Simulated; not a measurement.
Consider ZrO2.

Space group P4_2/mnm; the calculation finds a residual pressure of about 3 GPa at this fixed cell. This isn't the usual form at ambient conditions. The cell comes from a database of computed structures, not from a measurement.

```yaml
crystal:
  lattice:
    - [4.86771, 0.00000, 0.00000]
    - [0.00000, 4.86771, 0.00000]
    - [0.00000, 0.00000, 3.25880]
  atoms:
    - { symbol: Zr, position: [0.00000, 0.00000, 0.00000] }
    - { symbol: Zr, position: [0.50000, 0.50000, 0.50000] }
    - { symbol: O, position: [0.69440, 0.30560, 0.00000] }
    - { symbol: O, position: [0.19440, 0.19440, 0.50000] }
    - { symbol: O, position: [0.80560, 0.80560, 0.50000] }
    - { symbol: O, position: [0.30560, 0.69440, 0.00000] }
```

Method: DFT PBE, scalar-relativistic, plane waves, PAW.

Which states lie at the band edges, or at the Fermi level if it is a metal?

It is gapped, with a Kohn–Sham gap of 3.6 eV on the k-point mesh.
- The top of the valence band: O 2p (over 95 %) by Löwdin projection on a minimal orbital set; in space O over 95 % and Zr little.
- The bottom of the conduction band: Zr 4d (90 %) and O 2p (10 %) by Löwdin projection on a minimal orbital set; in space Zr about 60 % and O about 40 %. The two measures disagree here: the projection uses a minimal set of atomic orbitals, while the spatial cells share out diffuse density by volume.

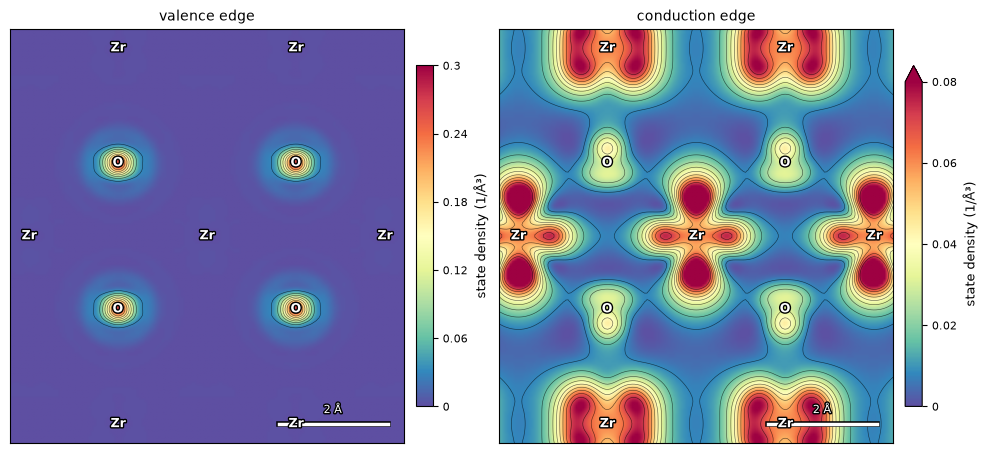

Computed densities of these states (windows −0.6 to 0.0 eV and +3.6 to +4.2 eV about the valence-band maximum) on the (11̄0) plane of the conventional cell.

Core electrons are frozen (PAW), so the fields are smoothed inside the atomic spheres.

Cost of the run: 6.2 s on 2 threads of Arm Neoverse N1, with other jobs on the host, peak memory 0.39 GiB.
